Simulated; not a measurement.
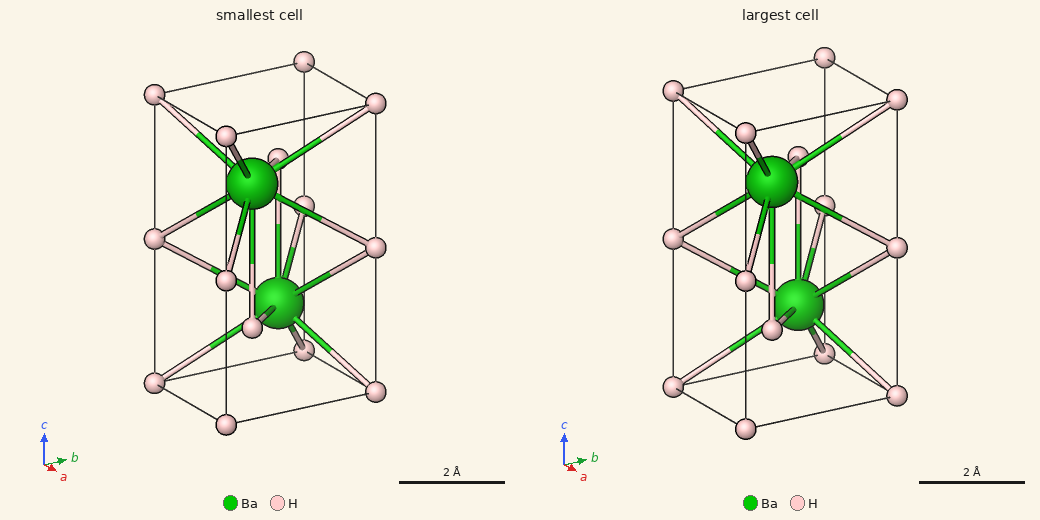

BaH₂, Ni₂In type, space group P6₃/mmc (No. 194), relaxed (cell and atoms, zero pressure) with four choices of dispersion term on top of PBEsol; the smallest and the largest of the relaxed conventional cells are drawn to one scale (sticks follow a distance rule). The start was a structure listed in the Materials Project. It needn't be the stable form of this composition.

Alike in all runs: unnamed code; functional PBEsol; potentials built-in PAW; cutoff 420 eV; k mesh 7 × 7 × 5 on the run's cell of 6 atoms; occupations fermi-dirac, width 0.05 eV; no spin polarisation; no spin-orbit coupling.

| level | volume (Å³/atom) | a (Å) | c (Å) | gap (eV) |
| --- | --- | --- | --- | --- |
| D3(BJ)-ATM | 15.40 | 4.340 | 5.663 | 2.03 |
| D3(BJ) | 15.32 | 4.335 | 5.648 | 2.04 |
| none | ? | ? | ? | ? |
| D4 | 15.61 | 4.350 | 5.717 | 1.98 |

> What does none give?

Volume 16.08 Å³/atom; a 4.385 Å; c 5.796 Å; gap 1.94 eV. That is the largest volume of all.

> Order the levels by the relaxed volume, smallest first.

D3(BJ) (15.32 Å³/atom), D3(BJ)-ATM (15.40 Å³/atom), D4 (15.61 Å³/atom), none (16.08 Å³/atom). Rows within a few tenths of a per cent can't be told apart.

Gaps are the least found on the k-mesh, which misses some points of high symmetry; where the band edges lie there, the true gap is smaller, at times by an eV.

Caveat: the plane-wave basis is chosen anew once the cell has moved, so the energies of steps on either side of that aren't comparable; the relaxed volumes lie -12 to -8 % from the starting cell; semilocal functionals give gaps below the measured ones.

Timing: 4 timed runs behind this (inputs of 6 atoms) took 2.8 to 3.6 s of wall time each, on 2 threads of AMD EPYC 9R45 (Zen 5). For example: PBEsol+D3(BJ) cell relaxation, 2.8 s; PBEsol cell relaxation, 3.2 s; PBEsol+D4 cell relaxation, 3.6 s. Launch command: `dft run input.yaml --threads 2 --pin off --max-ram 5632MiB --backend cpu --events-out ev --progress --plain --runs-dir out`. Each time covers all that its run computed. The hosts were shared, and the program was a development build.
